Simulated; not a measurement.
Consider this structure.

```
K Cl
1.0
     4.46340    0.00000    0.00000
     0.00000    4.46340    0.00000
     0.00000    0.00000    5.80722
K Cl
2 2
Direct
  0.00000 0.00000 0.00000
  0.50000 0.50000 0.50000
  0.00000 0.00000 0.50000
  0.50000 0.50000 0.00000
```

**Work out the structure from the coordinates.**

The material is KCl. The lattice is body-centred tetragonal and the space group I4/mmm (No. 139). It has 4 atoms to the cell (2 K, 2 Cl). Each K is bonded to six Cl in a distorted octahedral arrangement at 2.90 to 3.16 Å. Each Cl has six K in a distorted octahedral arrangement at 2.90 to 3.16 Å. The bonds build a three-dimensional framework.

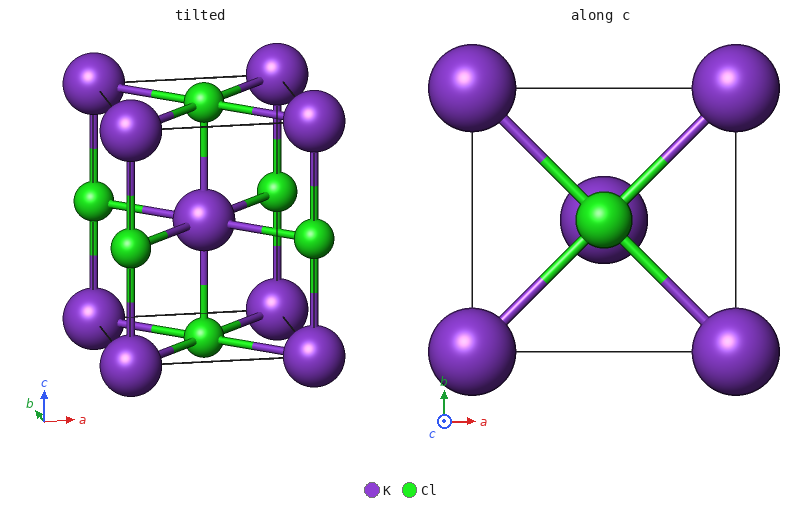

Ball-and-stick drawing of the structure, looking slightly off an axis and along the c axis. One conventional unit cell is framed, with atoms on its boundary repeated.

The structure comes from a measured structure from the Crystallography Open Database. The cell was then strained or its atoms displaced on purpose. An electronic-structure calculation with the program was run on it.

Timing: the PBEsol single point behind this (2 atoms in its input) needed 2.2 s of wall time on one thread (processor not recorded). The program was a development build.
